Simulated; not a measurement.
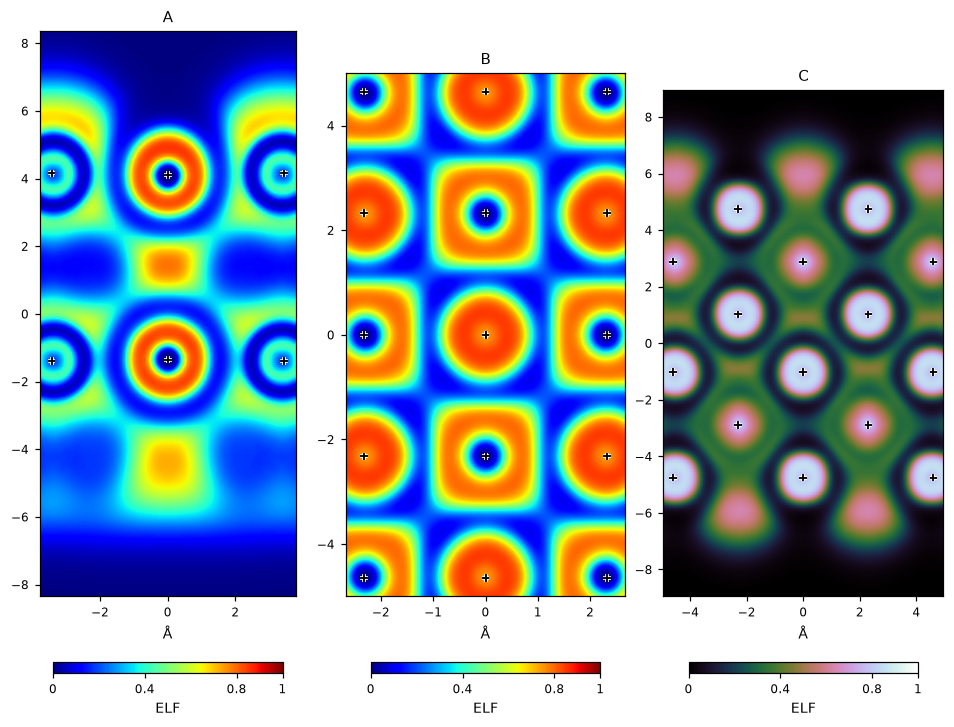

The electron localisation function of 3 systems, each on a plane through atoms (crosses mark nuclei in the plane).

All numbers below come from DFT PBE, scalar-relativistic, plane waves, PAW.

System 1: Hf$_{2}$Au (slab), the (110) plane of the calculation cell, a cut from vacuum to vacuum. 

```
CELL_PARAMETERS angstrom
3.25195 0.00000 0.00000
0.00000 3.25195 0.00000
0.00000 0.00000 24.66529
ATOMIC_POSITIONS crystal
Hf 0.00000 0.00000 0.30730
Au 0.50000 0.50000 0.38303
Hf 0.00000 0.00000 0.45859
Hf 0.50000 0.50000 0.54141
Au 0.00000 0.00000 0.61697
Hf 0.50000 0.50000 0.69270
```

System 2: LaMg (slab), the (110) plane of the calculation cell, a cut from vacuum to vacuum. 

System 3: HfC, the (010) plane of the conventional cell. Space group Fm-3m; a generated structure, not necessarily the stable one; built by placing these elements on a known structure type.

```
Hf C
1.0
     4.65149    0.00000    0.00000
     0.00000    4.65149    0.00000
     0.00000    0.00000    4.65149
Hf C
4 4
Direct
  0.50000 0.00000 0.00000
  0.00000 0.50000 0.00000
  0.00000 0.00000 0.50000
  0.50000 0.50000 0.50000
  0.00000 0.00000 0.00000
  0.50000 0.50000 0.00000
  0.50000 0.00000 0.50000
  0.00000 0.50000 0.50000
```

### Match each panel to its system.

Panel A is system 2, LaMg: the plane holds La and Mg. La–Mg (3.44 Å): the ELF is about 0.15 at the midpoint; no localised pair shows between them. Panel B is system 3, HfC: the plane holds Hf and C. Hf–C (2.33 Å): the ELF peaks at about 0.80 in the valence shell of C, 0.7 Å from its nucleus, and is about 0.25 at the midpoint (no localised pair shows between them). Panel C is system 1, Hf$_{2}$Au: the plane holds Hf and Au. Hf–Au (2.96 Å): the ELF is about 0.30 at the midpoint: no shared electron pair shows on this line.

Wall times: PBE cell relaxation (2 atoms), 9.6 s; PBE single point (2 runs, 6 to 8 atoms), 2.6 to 3.6 min each. They ran on 2 threads of Arm Neoverse N1 or Arm Neoverse V1. Launch command: `dft run input.yaml --threads 2 --pin off --max-ram 5632MiB --backend cpu --events-out ev --progress --plain --runs-dir out`. This isn't a like-for-like benchmark. The hosts were shared, and the program was a development build.
